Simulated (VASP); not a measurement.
# Geometry relaxation of Cu₃SbS₄ (part 1 of 2)

- system: Cu₃SbS₄ (8 atoms in the cell)
- method: Kohn-Sham DFT of a periodic cell, PBE with D3(BJ), VASP PAW PBE potentials, recommended, no spin polarisation (VASP 6.6.1)

The structure derives from an entry of the Crystallography Open Database.

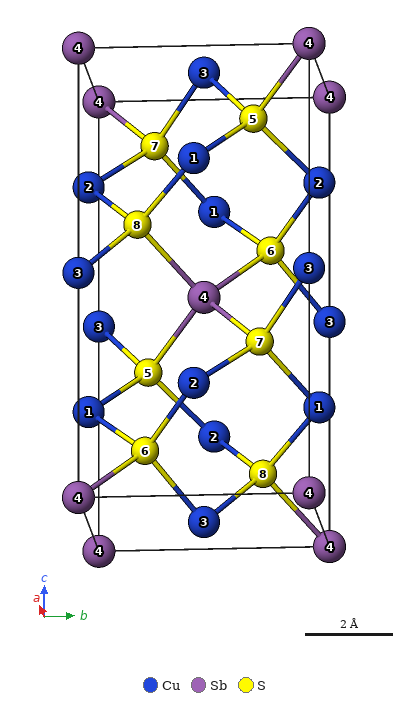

**Figure 1.** The structure as given in the input (ball-and-stick view of the cell 2 times as large as that of the calculation, set on its symmetry axes, seen at an oblique angle; atoms are numbered from 1 in the order of the input). Near neighbours in the crystal (not all of them lie inside the picture): Cu has 4 S at 2.27 to 2.28 Å; Sb has 4 S at 2.46 Å; S has 3 Cu at 2.27 to 2.28 Å and 1 Sb at 2.46 Å.

INCAR
```
PREC     = Accurate       # precision mode
ENCUT    = 600            # plane-wave cutoff, eV
EDIFF    = 1E-7           # SCF threshold, eV
ISMEAR   = 1              # smearing method
SIGMA    = 0.1            # smearing width, eV
LREAL    = F              # projectors in reciprocal space
LASPH    = T              # aspherical terms in the spheres
NELM     = 80             # most SCF steps
ALGO     = Normal         # electronic algorithm
ISIF     = 3              # what is computed and relaxed
LWAVE    = F              # write WAVECAR
LCHARG   = F              # write CHGCAR
GGA      = PE             # functional
IVDW     = 12             # dispersion correction
IBRION   = 2              # ionic algorithm
NSW      = 90             # ionic steps
EDIFFG   = -0.005         # ionic threshold
KPAR     = 4
```

KPOINTS
```
regular mesh
0
Gamma
  10 10 10
```

POSCAR
```
Cu3SbS4                                 
1.0
   -2.6773071966      2.6773071966      5.3426581724
    2.6773071966     -2.6773071966      5.3426581724
    2.6773071966      2.6773071966     -5.3426581724
  Cu              Sb              S             
     3     1     4
Direct
     0.2500000000000000    0.7500000000000000    0.5000000000000000
     0.7500000000000000    0.2500000000000000    0.5000000000000000
     0.5000000000000000    0.5000000000000000    0.0000000000000000
     0.0000000000000000    0.0000000000000000    0.0000000000000000
     0.6020710041902885    0.6020710041902885    0.4699196267868800
     0.3979289958097115    0.8678486225965915    1.0000000000000000
     0.1321513774034084    0.1321513774034084    0.5300803732131200
     0.8678486225965915    0.3979289958097115    0.0000000000000000
```

Hardware: 4 threads of Intel Xeon (Sapphire Rapids), 128 GiB of memory available, shared host.

Command:
```bash
cat potpaw_PBE.64/Cu/POTCAR potpaw_PBE.64/Sb/POTCAR potpaw_PBE.64/S/POTCAR > POTCAR
mpirun -np 4 vasp_std > vasp.out
```

OSZICAR
```
N       E                     dE             d eps       ncg     rms          rms(c)
DAV:   1     0.593288259106E+03    0.59329E+03   -0.28354E+04  7548   0.212E+03
DAV:   2     0.559477668474E+02   -0.53734E+03   -0.52211E+03  7618   0.445E+02
DAV:   3    -0.308340682591E+02   -0.86782E+02   -0.84095E+02 11055   0.196E+02
DAV:   4    -0.373841536099E+02   -0.65501E+01   -0.64426E+01 11776   0.546E+01
DAV:   5    -0.375064849773E+02   -0.12233E+00   -0.12196E+00 11763   0.887E+00    0.219E+01
DAV:   6    -0.393892969763E+02   -0.18828E+01   -0.91226E+01 10827   0.180E+02    0.170E+01
DAV:   7    -0.334163142928E+02    0.59730E+01   -0.20962E+01  9384   0.131E+02    0.893E+00
DAV:   8    -0.339160558448E+02   -0.49974E+00   -0.11085E+01 12544   0.462E+01    0.559E+00
DAV:   9    -0.336236025668E+02    0.29245E+00   -0.25612E+00 11671   0.351E+01    0.172E+00
DAV:  10    -0.336151888320E+02    0.84137E-02   -0.31019E-01 11064   0.176E+01    0.932E-01
DAV:  11    -0.336202114716E+02   -0.50226E-02   -0.67786E-02 11435   0.636E+00    0.751E-01
DAV:  12    -0.336162181633E+02    0.39933E-02   -0.20456E-02 11848   0.325E+00    0.181E-01
DAV:  13    -0.336163976995E+02   -0.17954E-03   -0.40373E-03 11744   0.107E+00    0.566E-02
DAV:  14    -0.336164145421E+02   -0.16843E-04   -0.19003E-04  9928   0.116E-01    0.379E-02
DAV:  15    -0.336164213310E+02   -0.67890E-05   -0.45963E-05 13144   0.145E-01    0.132E-02
DAV:  16    -0.336164246725E+02   -0.33415E-05   -0.19341E-05 11824   0.705E-02    0.994E-03
DAV:  17    -0.336164236065E+02    0.10660E-05   -0.57931E-06 12760   0.534E-02    0.451E-03
DAV:  18    -0.336164239895E+02   -0.38297E-06   -0.21121E-06 11832   0.217E-02    0.266E-03
DAV:  19    -0.336164237473E+02    0.24220E-06   -0.12328E-07  5304   0.287E-03    0.141E-03
DAV:  20    -0.336164237042E+02    0.43112E-07   -0.53391E-08  5274   0.796E-03
   1 F= -.36622204E+02 E0= -.36622223E+02  d E =-.366222E+02
       N       E                     dE             d eps       ncg     rms          rms(c)
DAV:   1    -0.336170049658E+02   -0.58122E-03   -0.90238E-04 10939   0.361E-01    0.494E-02
DAV:   2    -0.336170115339E+02   -0.65681E-05   -0.55571E-04 10483   0.510E-01    0.397E-02
DAV:   3    -0.336169780908E+02    0.33443E-04   -0.17717E-04 10011   0.317E-01    0.100E-02
DAV:   4    -0.336169776278E+02    0.46298E-06   -0.10640E-05 10368   0.179E-02    0.709E-03
DAV:   5    -0.336169769077E+02    0.72009E-06   -0.24213E-06 11143   0.356E-02    0.212E-03
DAV:   6    -0.336169766128E+02    0.29492E-06   -0.35956E-07  6536   0.137E-02    0.911E-04
DAV:   7    -0.336169765932E+02    0.19573E-07   -0.13383E-07  4999   0.120E-02
   2 F= -.36622209E+02 E0= -.36622225E+02  d E =-.575906E-05
```

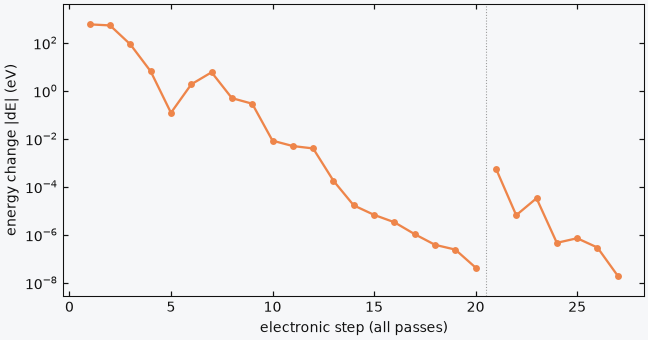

**Figure 2.** Convergence of the self-consistent field: energy change |dE| against the electronic step. Each stretch between dotted lines is the SCF of one geometry step of a relaxation. The 2 ionic steps take 7 to 20 electronic steps each. The density is held fixed in the first few steps, and dE rises again when its update begins.

Parts of OUTCAR
```
PREC = Accurate
   ENCUT = 600
   EDIFF = 1E-7
   ISMEAR = 1
   LREAL = F
   LASPH = T
   NELM = 80
   ISIF = 3
   GGA = PE
   IVDW = 12
   IBRION = 2
   NSW = 90
   EDIFFG = -0.005
 IVDW          = 12
 VDW_S6        =  1.00000000  s6, scaling of the dipole-dipole dispersion
 VDW_S8        =  0.78750002  s8, scaling of the dipole-quadrupole dispersion
 VDW_A1        =  0.42890000  a1, scaling of the critical radii
 VDW_A2        =  4.44070005  a2, offset of the critical radii
 VDW_RADIUS    = 50.20216178  two-body interaction cutoff (in Angstroms)
 VDW_CNRADIUS  = 21.16708996  CN, coordination number cutoff (in Angstroms)

 ion  position               nearest neighbor table
   1  0.250  0.750  0.500-   5 2.27   6 2.27   8 2.27   7 2.27
   2  0.750  0.250  0.500-   5 2.27   8 2.27   6 2.27   7 2.27
   3  0.500  0.500  0.000-   7 2.28   6 2.28   8 2.28   5 2.28
   4  0.000  0.000  0.000-   7 2.46   6 2.46   8 2.46   5 2.46
   5  0.602  0.602  0.470-   1 2.27   2 2.27   3 2.28   4 2.46
   6  0.398  0.868  0.000-   2 2.27   1 2.27   3 2.28   4 2.46
   7  0.132  0.132  0.530-   1 2.27   2 2.27   3 2.28   4 2.46
   8  0.868  0.398  0.000-   1 2.27   2 2.27   3 2.28   4 2.46

  LATTYP: Found a body centered tetragonal cell.
 ALAT       =     5.3546143932
 C/A-ratio  =     1.9955342365

  Lattice vectors:

 A1 = (  -2.6773071966,   2.6773071966,   5.3426581724)
 A2 = (   2.6773071966,  -2.6773071966,   5.3426581724)
 A3 = (   2.6773071966,   2.6773071966,  -5.3426581724)

Analysis of symmetry for initial positions (statically):
=====================================================================
 Subroutine PRICEL returns:
 Original cell was already a primitive cell.

 Routine SETGRP: Setting up the symmetry group for a
 body centered tetragonal supercell.

 Subroutine GETGRP returns: Found  8 space group operations
 (whereof  8 operations were pure point group operations)
 out of a pool of 16 trial point group operations.

The static configuration has the point symmetry D_2d.

Analysis of symmetry for dynamics (positions and initial velocities):
=====================================================================
 Subroutine PRICEL returns:
 Original cell was already a primitive cell.

 Routine SETGRP: Setting up the symmetry group for a
 body centered tetragonal supercell.

 Subroutine GETGRP returns: Found  8 space group operations
 (whereof  8 operations were pure point group operations)
 out of a pool of 16 trial point group operations.

The dynamic configuration has the point symmetry D_2d.

 Subroutine INISYM returns: Found  8 space group operations
 (whereof  8 operations are pure point group operations),
 and found     1 'primitive' translations

----------------------------------------------------------------------------------------

                                     Primitive cell

  volume of cell :     153.1841

  direct lattice vectors                    reciprocal lattice vectors
    -2.677307197  2.677307197  5.342658172     0.000000000  0.186754811  0.093586373
     2.677307197 -2.677307197  5.342658172     0.186754811  0.000000000  0.093586373
     2.677307197  2.677307197 -5.342658172     0.186754811  0.186754811  0.000000000

  length of vectors
     6.548277941  6.548277941  6.548277941     0.208891763  0.208891763  0.264111187

  position of ions in fractional coordinates (direct lattice)
     0.250000000  0.750000000  0.500000000
     0.750000000  0.250000000  0.500000000
     0.500000000  0.500000000  0.000000000
     0.000000000  0.000000000  0.000000000
     0.602071004  0.602071004  0.469919627
     0.397928996  0.867848623  0.000000000
     0.132151377  0.132151377  0.530080373
     0.867848623  0.397928996  0.000000000

  ion indices of the primitive-cell ions
   primitive index   ion index
                 1           1
                 2           2
                 3           3
                 4           4
                 5           5
                 6           6
                 7           7
                 8           8

----------------------------------------------------------------------------------------

 KPOINTS: regular mesh

Automatic generation of k-mesh.
 Grid dimensions read from file:
 generate k-points for:   10   10   10

 Generating k-lattice:

  Cartesian coordinates                     Fractional coordinates (reciprocal lattice)
     0.000000000  0.018675481  0.009358637     0.100000000  0.000000000 -0.000000000
     0.018675481  0.000000000  0.009358637     0.000000000  0.100000000 -0.000000000
     0.018675481  0.018675481  0.000000000     0.000000000  0.000000000  0.100000000

  Length of vectors
     0.020889176  0.020889176  0.026411119

  Shift w.r.t. Gamma in fractional coordinates (k-lattice)
     0.000000000  0.000000000  0.000000000

 Subroutine IBZKPT returns following result:
 ===========================================

 Found    102 irreducible k-points:

 Following reciprocal coordinates:
            Coordinates               Weight
  0.000000  0.000000  0.000000      1.000000
  0.100000  0.000000  0.000000      8.000000
  0.200000  0.000000  0.000000      8.000000
  0.300000 -0.000000  0.000000      8.000000
  0.400000 -0.000000  0.000000      8.000000
  0.500000 -0.000000  0.000000      4.000000
  0.100000  0.100000  0.000000      8.000000
  0.200000  0.100000  0.000000     16.000000
  0.300000  0.100000  0.000000     16.000000
  0.400000  0.100000  0.000000     16.000000
  0.500000  0.100000  0.000000     16.000000
 -0.400000  0.100000 -0.000000     16.000000
 -0.300000  0.100000 -0.000000     16.000000
 -0.200000  0.100000  0.000000     16.000000
 -0.100000  0.100000  0.000000      4.000000
  0.200000  0.200000  0.000000      8.000000
  0.300000  0.200000  0.000000     16.000000
  0.400000  0.200000  0.000000     16.000000
  0.500000  0.200000  0.000000     16.000000
 -0.400000  0.200000 -0.000000     16.000000
 -0.300000  0.200000 -0.000000     16.000000
 -0.200000  0.200000  0.000000      4.000000
  0.300000  0.300000  0.000000      8.000000
  0.400000  0.300000  0.000000     16.000000
 [... further k-points ...]
   k-points           NKPTS =    102   k-points in BZ     NKDIM =    102   number of bands    NBANDS=     37
   number of dos      NEDOS =    301   number of ions     NIONS =      8
   total plane-waves  NPLWV = 157464
   dimension x,y,z NGX =    54 NGY =   54 NGZ =   54
   dimension x,y,z NGXF=   108 NGYF=  108 NGZF=  108
   ions per type =               3   1   4
   NGX,Y,Z   is equivalent  to a cutoff of  13.71, 13.71, 13.71 a.u.
   NGXF,Y,Z  is equivalent  to a cutoff of  27.42, 27.42, 27.42 a.u.
 SYSTEM =  unknown system
   PREC   = accura    normal or accurate (medium, high low for compatibility)
   ISTART =      0    job   : 0-new  1-cont  2-samecut
   ICHARG =      2    charge: 1-file 2-atom 10-const
   ISPIN  =      1    spin polarized calculation?
   LNONCOLLINEAR =      F non collinear calculations
   LSORBIT =      F    spin-orbit coupling
   LASPH  =      T    aspherical Exc in radial PAW
   ENCUT  =  600.0 eV  44.10 Ry    6.64 a.u.  13.08 13.08 13.08*2*pi/ulx,y,z
   NELM   =     80;   NELMIN=  2; NELMDL= -5     # of ELM steps
   EDIFF  = 0.1E-06   stopping-criterion for ELM
   LREAL  =      F    real-space projection
   EDIFFG = -.5E-02   stopping-criterion for IOM
   NSW    =     90    number of steps for IOM
   IBRION =      2    ionic relax: 0-MD 1-quasi-New 2-CG
   NFREE  =      1    steps in history (QN), initial steepest desc. (CG)
   ISIF   =      3    stress and relaxation
   ISYM   =      2    0-nonsym 1-usesym 2-fastsym
   POTIM  = 0.5000    time-step for ionic-motion
   TEBEG  =    0.0;   TEEND  =   0.0 temperature during run
   PSTRESS=    0.0 pullay stress
   NELECT =      62.0000    total number of electrons
   NUPDOWN=      -1.0000    fix difference up-down
   EMIN   =  10.00;   EMAX   =-10.00  energy-range for DOS
   EFERMI =   0.00;   METHOD = LEGACY
   ISMEAR =     1;   SIGMA  =   0.10  broadening in eV -4-tet -1-fermi 0-gaus
   EFERMI_NEDOS =   21; number of points for ismear=-14 and -15
   IALGO  =     38    algorithm
   IMIX   =      4    mixing-type and parameters
     AMIX     =   0.40;   BMIX     =  1.00
     AMIX_MAG =   1.60;   BMIX_MAG =  1.00
  volume/ion in A,a.u.               =      19.15       129.22
  Fermi-wavevector in a.u.,A,eV,Ry     =   1.210972  2.288405 19.952310  1.466453
  Thomas-Fermi vector in A             =   2.346502
   LORBIT       =      0    0 simple, 1 ext, 2 COOP (PROOUT), +10 PAW based schemes
   GGA     = PE    functional components
   LHFCALC =     F    Hartree Fock is set to
   AEXX    =    0.0000 exact exchange contribution
   IVDW    =    12    specifies the selected vdW correction
   LEPSILON=     F    determine dielectric tensor
   LRPA    =     F    only Hartree local field effects (RPA)
 conjugate gradient relaxation of ions
 non-spin polarized calculation
 Methfessel and Paxton  Order N= 1 SIGMA  =   0.10
  energy-cutoff  :      600.00
  volume of cell :      153.18
 maximum number of plane-waves:      5162
 NGX is ok and might be reduce to    54
   NGX = 27   NGY = 27   NGZ = 27

--------------------------------------- Ionic step        1  -------------------------------------------

 number of electron      62.0000019 magnetization

 Free energy of the ion-electron system (eV)
  ---------------------------------------------------
  ext. energy  EPLUGINS =         0.00000000
  ---------------------------------------------------
  free energy    TOTEN  =       -33.61642370 eV

  energy without entropy =      -33.61648053  energy(sigma->0) =      -33.61644265

------------------------ aborting loop because EDIFF is reached ----------------------------------------

 Edisp (eV)   -3.00578

 E8    (eV) :    -1.2210

  FORCE on cell =-STRESS in cart. coord.  units (eV):
  Direction    XX          YY          ZZ          XY          YZ          ZX
  --------------------------------------------------------------------------------------
  -------------------------------------------------------------------------------------
  Total       0.01229     0.01229     0.00317     0.00000     0.00000     0.00000
  in kB       0.12856     0.12856     0.03317     0.00000     0.00000     0.00000
  external pressure =        0.10 kB  Pullay stress =        0.00 kB

 VOLUME and BASIS-vectors are now :
```

The PBE+D3(BJ) cell relaxation behind this (8 atoms in its input) took 9.2 min of wall time on 4 MPI ranks of Intel Xeon Platinum 8488C (Sapphire Rapids). The machine was shared with other jobs.
